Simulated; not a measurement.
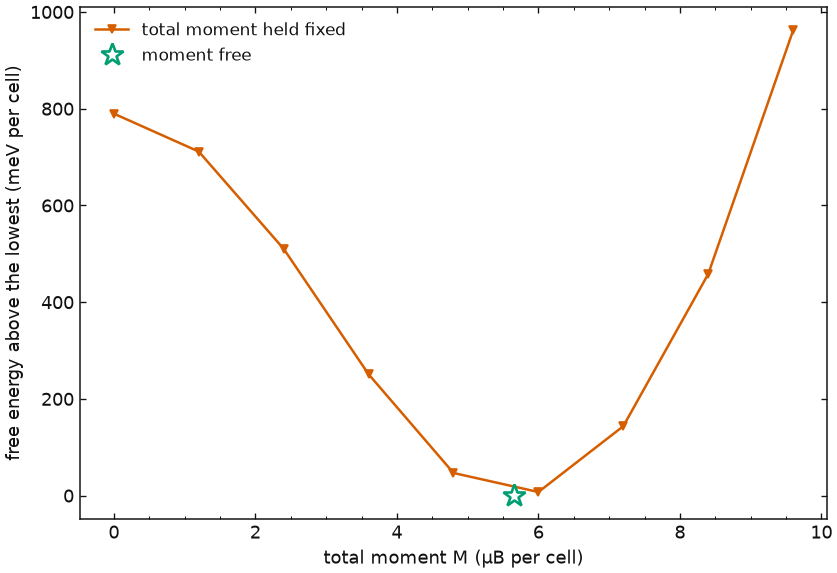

Fixed-spin-moment scan.
System: ScFe$_{2}$ (Fd-3m, 6 atoms in the cell).
Method: DFT, PBEsol, PAW, plane waves, scalar-relativistic; cutoff 420 eV, 6×6×6 k-mesh, Fermi–Dirac smearing of 0.1 eV, collinear spins.

### Which total moment is preferred in this cell?

Among the held moments the energy is lowest at M = 6 μB. The best free run ends at M = 5.7 μB, at or below every held value. Antiparallel orders weren't tried, and these are the states found from these starts; lower ones may exist.

### How far does the point at M = 0 lie above the minimum?

About 790 meV per cell. That run is non-magnetic, so this is the energy of forming the moments, not the difference to an antiparallel order, which the scan doesn't reach.

Time and hardware: 11 timed runs behind this (inputs of 6 atoms) took 4.9 to 13 s of wall time each (median 8.5 s), on 2 threads (processor not recorded). The program was a development build.
